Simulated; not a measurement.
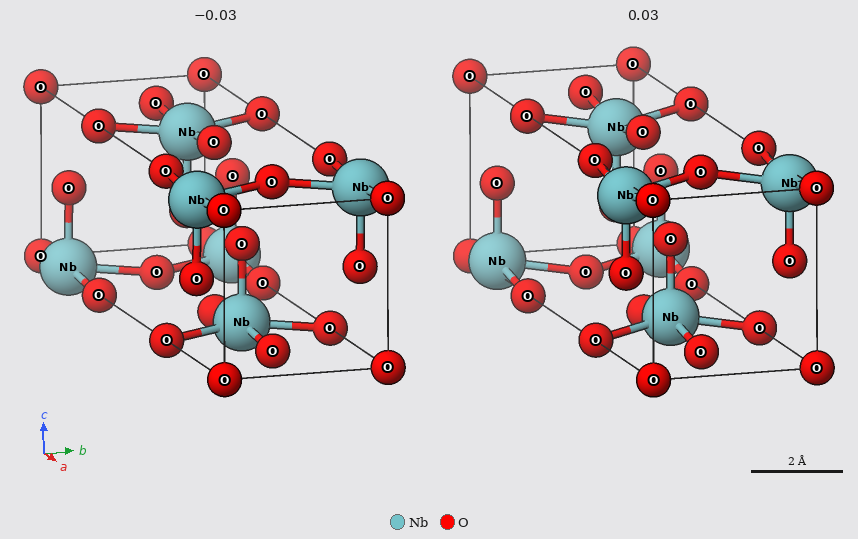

Crystalline Nb₂O₅ (set up in C2/m), under strain along c alone (the other axes held, atoms relaxed), with energies (extrapolated to zero smearing) counted from the relaxed crystal, which is the row at zero. The picture shows the first and the last member. Style: ball-and-stick. Shown: the conventional cell (2 times the calculation's cell), slightly off an axis. Lengths and directions refer to the drawn axes.

Computed with an electronic-structure code: DFT PBEsol, scalar-relativistic, plane waves, PAW. Settings: plane-wave cutoff 420 eV; k-point mesh 8 × 8 × 8; occupations gaussian; smearing width 0.02 eV; no spin polarisation; atoms relaxed in a fixed cell; force threshold 0.008 eV/Å.

| strain | energy (meV/atom) | a (Å) | b (Å) | c (Å) | band gap (eV) |
| --- | --- | --- | --- | --- | --- |
| −0.03 | 11.92 | 12.868 | 3.820 | 3.840 | 1.89 |
| −0.015 | 2.71 | 12.868 | 3.820 | 3.899 | 2.04 |
| 0.0 | 0.00 | 12.868 | 3.820 | 3.958 | 2.17 |
| 0.015 | ? | ? | ? | ? | ? |
| 0.03 | 7.84 | 12.868 | 3.820 | 4.077 | 2.42 |

### Estimate the missing row from the others, and compare with the calculation.

A parabola through three neighbouring rows (−0.015, 0.0, 0.03) gives, with Lagrange weights, (−0.3333)(2.71) + (1.0000)(0.00) + (0.3333)(7.84) = 1.71 meV/atom. The calculation gives 2.21 meV/atom (a = 12.868 Å, b = 3.820 Å, c = 4.018 Å). The estimate is 0.50 meV/atom too low. For the gap a parabola through the rows −0.015, 0.0, 0.03 gives 2.30 eV, and the calculation 2.30 eV (semilocal gaps, lower than measured ones as a rule). From the first member to the last: Nb–O 2.036 → 2.309 Å, Nb–O 1.806 → 1.769 Å, Nb–O 1.977 → 1.994 Å.

The whole series:

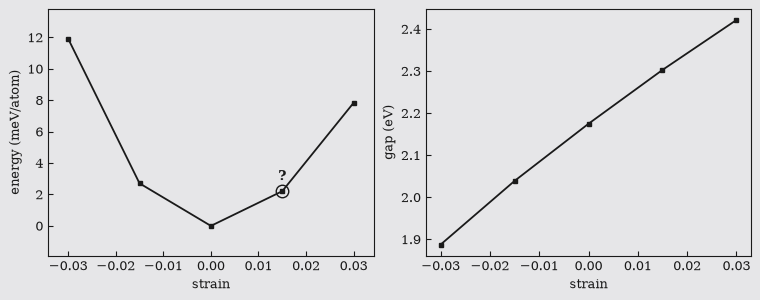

Whether another phase lies lower wasn't checked.

Wall time of the runs with 7 atoms in the input, where recorded: PBEsol single point, 12 s; PBEsol relaxation (4 runs), 67 to 86 s each. They ran on 2 threads of Arm Neoverse V2. Launch command: `dft run input.yaml --threads 2 --pin off --max-ram 5120MiB --backend cpu --events-out ev --progress --plain --runs-dir out`. The times give a sense of scale, and aren't a controlled comparison. The hosts were shared, so the times are rough. The program was a development build.
